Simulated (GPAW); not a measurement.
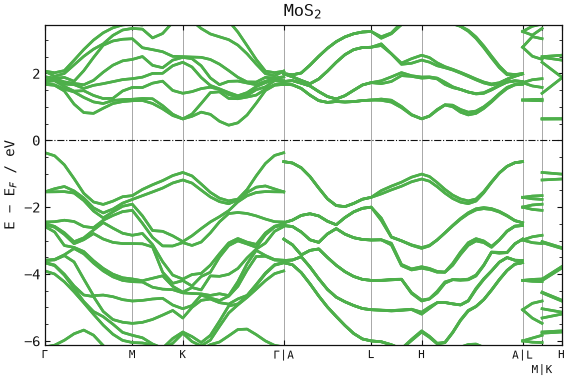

Band structure. Energies are counted from the Fermi level.

**Which Bravais lattice do the labels of the path belong to?**

A hexagonal (primitive) lattice: the path Γ–M–K–Γ|A–L–H–A|L–M|K–H runs through the special points of its Brillouin zone.

System: MoS2, space group P6_3/mmc, 6 atoms in the cell; a = 3.169 Å, c = 12.324 Å (hexagonal axes).

Method: WC, PAW data sets generated in the run's folder for this functional, spin-orbit coupling, no magnetisation, 6×6×2 k mesh, 600 eV cutoff (GPAW 26.7.0).

**What does the band structure say about the gap?**

A semiconductor. The gap along this path is 0.82 eV and indirect, from the valence-band top at Γ to the conduction-band bottom between K and Γ; the smallest direct gap is 1.60 eV, at K.

**How much do the top valence band and the lowest conduction band disperse along the path?**

The top valence band spans 1.6 eV and the lowest conduction band 1.2 eV.

**What are the direct gaps at K, M and L?**

The direct gaps are 1.60 eV at K, 2.84 eV at M and 2.91 eV at L.

The k mesh is coarse. Spin-orbit coupling was added after a scalar SCF, so levels and gaps hold it while energy, forces, pressure and moments don't. This program's spin-orbit splittings come out too wide for heavy elements. LDA, GGA and most meta-GGA functionals understate gaps.

Run time: a run of the WC band structure behind this (6 atoms in its input) took 3.8 min on one thread of Arm Neoverse V1. The host was shared with other jobs.
